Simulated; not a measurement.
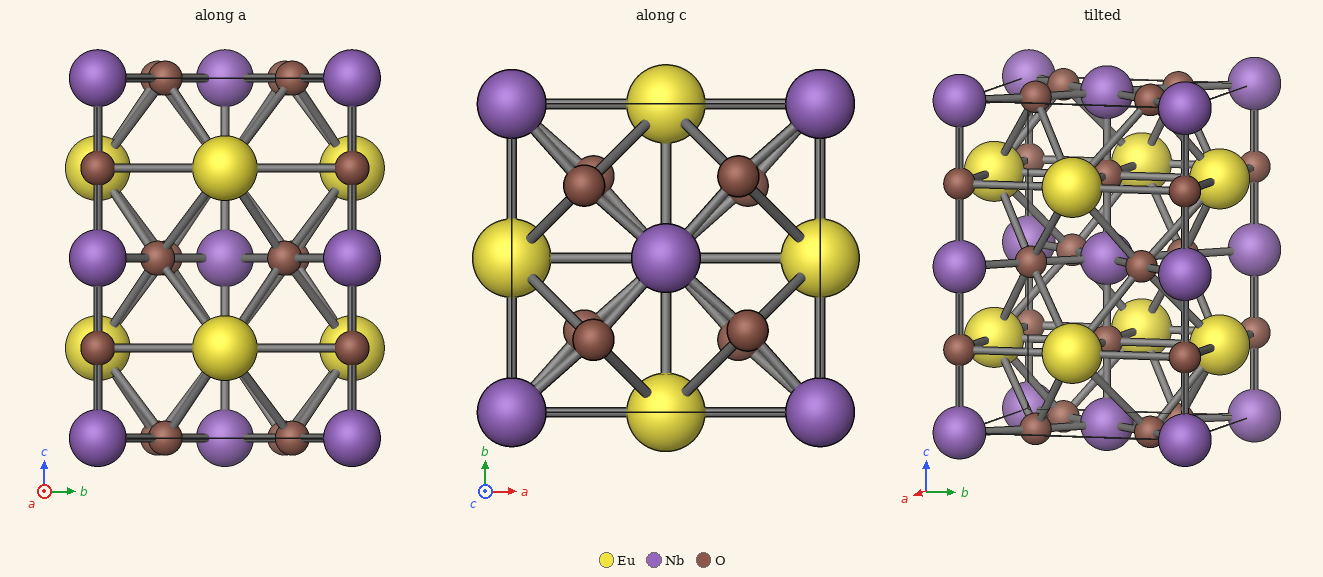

Drawn in the ball-and-stick manner and seen along the a axis, along the c axis and slightly off an axis. The edges of the conventional unit cell are marked.

Sticks mark Eu–O up to 3.43 Å, Nb–O up to 2.54 Å (cut-off distances).

The composition is EuNbO$_{3}$.

Q: How many neighbours does Nb have, and of what kind?

A: Six O in an octahedral arrangement.

Q: What extended units do the bonds make?

A: The bonds build a three-dimensional framework.

The model was built from a measured structure from the Crystallography Open Database. Earlier steps of the study may have refined or changed the cell and positions. It was set up as input for a calculation with the program.

Time and hardware: the run behind this (10 atoms in its input) was stopped at its time limit after 15 min of wall time on 4 threads of Arm Neoverse V1, with a peak memory of 1.8 GiB. The host was shared, and the program was a development build.
